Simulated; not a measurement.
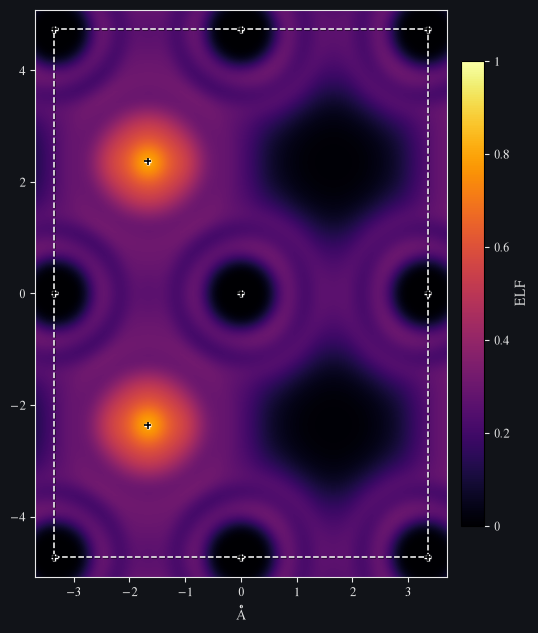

The ELF on a plane through atoms (crosses mark nuclei in the plane).

The calculation used DFT PBE, scalar-relativistic, plane waves, PAW.

Candidates:
A. Rh, a = 3.83 Å, b = 3.83 Å, c = 3.83 Å, α = 90.00°, β = 90.00°, γ = 90.00°. Space group Fm-3m; computed without spin polarisation.
B. SnP, a = 5.59 Å, b = 5.59 Å, c = 5.59 Å, α = 90.00°, β = 90.00°, γ = 90.00°. Space group Fm-3m; a cell that goes back to a database of computed crystals (as listed there, or changed since), not necessarily the ambient phase; computed without spin polarisation.
C. In₂Au, a = 6.69 Å, b = 6.69 Å, c = 6.69 Å, α = 90.00°, β = 90.00°, γ = 90.00°. Space group Fm-3m; computed without spin polarisation.

Which system is this?

Answer. Candidate C: In₂Au on the (101) plane of the conventional cell, which holds In and Au. In–Au (2.90 Å): the ELF is about 0.30 at the midpoint (no localised pair shows between them).

Wall time of the runs: PBE cell relaxation (2 runs), 7.4 to 19 s each; PBE single point (2 atoms), 31 s. They ran on one thread of various Arm Neoverse and Intel Xeon processors. Each time covers all that its run computed. The hosts were shared with other jobs. The program was a development build.
